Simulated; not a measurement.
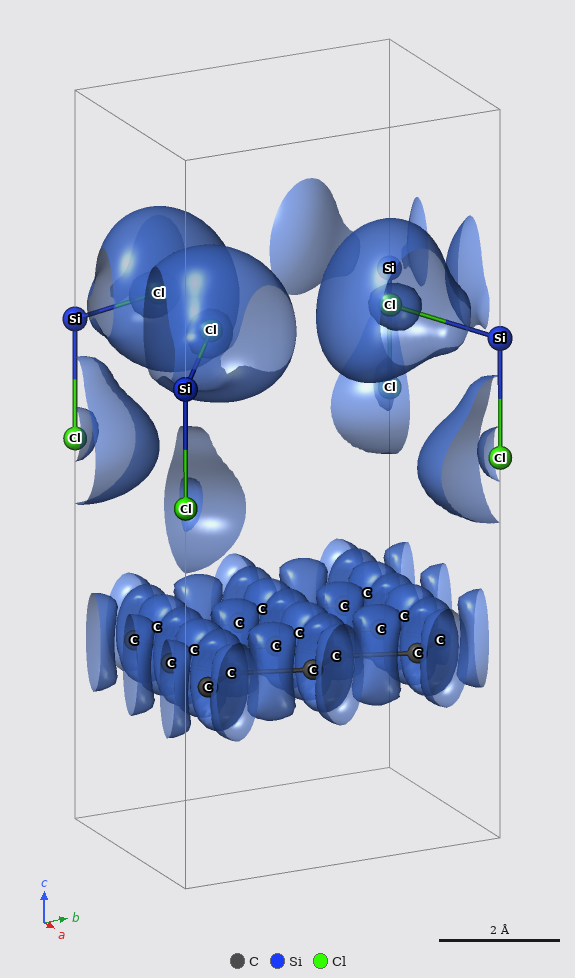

Figure 1: SiC₁₈Cl₄ (slab). Isosurface of the ELF at 0.7 (blue), seen slightly off an axis. Only the valence region is drawn (cores and ρ < 0.01 e/Å³ removed). Sticks mark near contacts.

Method: DFT PBE+D3(BJ), scalar-relativistic, plane waves, PAW.

**Describe the localisation domains.**

The ELF exceeds this value in 27 regions between bonded C–C atoms (shared pairs) and four regions on Cl in which the atom's valence shell and bonds are merged, counted in one cell of 23 atoms. Counts are for one cell; the picture repeats the cell along the surface. Along the contacts the grid gives the following. C–C (1.42 Å): the ELF peaks at about 0.95 between the atoms, as expected for a covalent bond. Si–Cl (2.03 Å): the ELF peaks at about 0.85 between the atoms (a polar covalent bond).

The PBE+D3(BJ) relaxation behind this (23 atoms in its input) needed 6.9 min on 2 threads of Arm Neoverse V1, with a peak memory of 1.3 GiB. The host was shared, so the time is rough. The program was a development build.
